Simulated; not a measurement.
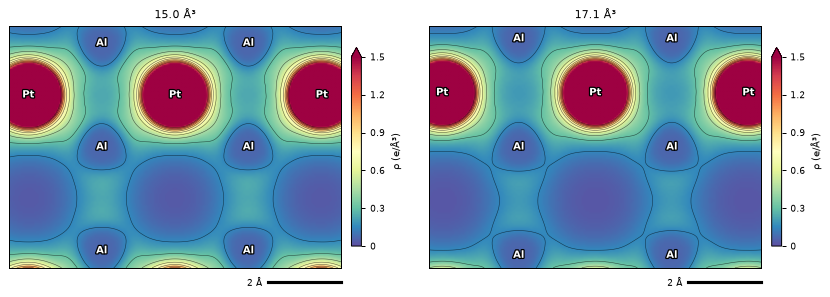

Al$_{2}$Pt. The valence charge density (pseudo) of cells scaled evenly to different volumes (given per atom above each panel), on the (11̄0) plane of each (indices in the axes of the cell below), at one length scale and on one colour scale.

Method: DFT PBEsol, scalar-relativistic, plane waves, PAW.

The largest cell:

```yaml
crystal:
  lattice:
    - [0.00000, 2.94826, 2.94826]
    - [2.94826, 0.00000, 2.94826]
    - [2.94826, 2.94826, 0.00000]
  atoms:
    - { symbol: Al, position: [0.25000, 0.25000, 0.25000] }
    - { symbol: Al, position: [0.75000, 0.75000, 0.75000] }
    - { symbol: Pt, position: [0.00000, 0.00000, 0.00000] }
```

| volume (Å³/atom) | Al–Pt contact in the plane (Å) | ρ at its midpoint (e/Å³) | pressure (GPa) | 
| --- | --- | --- | --- |
| 15.03 | 2.447 | 0.528 | 23.5 | 
| 16.06 | 2.501 | ? | ? | 
| 17.08 | 2.553 | 0.442 | 0.0 | 

### What values belong in the row with question marks?

Over the known rows ln ρ falls by 1.68 per Å of Al–Pt distance (the line through the two), which gives 0.482 e/Å³ at 2.501 Å; the calculation gives 0.482 e/Å³. For the pressure, a straight line in volume between the neighbouring rows gives 11.7 GPa; the calculation gives 9.8, lower because pressure rises ever faster on compression.

Wall times with 3 atoms in the input: PBEsol single point (2 runs), 2.9 to 3 s each; PBEsol cell relaxation, 10 s. They ran on one thread of Arm Neoverse V2. Launch command: `dft run input.yaml --threads 1 --pin off --max-ram 2560MiB --backend cpu --events-out ev --progress --plain --runs-dir out`. This isn't a like-for-like benchmark. The hosts were shared with other jobs. The program was a development build.
